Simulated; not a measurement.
Structure data:

```
CELL_PARAMETERS angstrom
4.00416 0.00000 0.00000
-2.00208 3.46771 0.00000
0.00000 0.00000 15.14505
ATOMIC_POSITIONS crystal
Ge 0.00000 0.00000 0.70213
Ge 0.00000 0.00000 0.86390
Ge 0.00000 0.00000 0.13610
Ge 0.00000 0.00000 0.29787
Ge 0.33333 0.66667 0.64774
Ge 0.66667 0.33333 0.91829
Ge 0.66667 0.33333 0.08171
Ge 0.33333 0.66667 0.35226
```

Question: Give a crystallographic description of this input.

Answer: The element is germanium. The lattice is primitive hexagonal and the space group P-6m2 (No. 187). The cell holds eight atoms. The contacts within bonding distance build Ge layers parallel to (001).

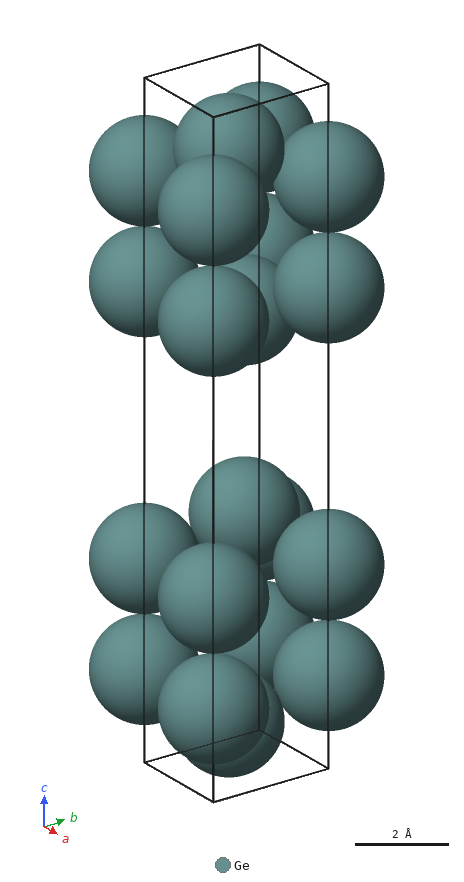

Space-filling drawing of the structure, looking slightly off an axis. One conventional unit cell is framed, with atoms on its boundary repeated.

Origin of the cell: a structure listed in the Materials Project. The crystal was then opened or pressed together across a cut. It was run through an electronic-structure code as a DFT input.

Run time: the PBEsol single point behind this (8 atoms in its input) took 22 s of wall time on 2 threads of Arm Neoverse V1, with a peak memory of 0.64 GiB. The host was shared with other jobs. The program was a development build.
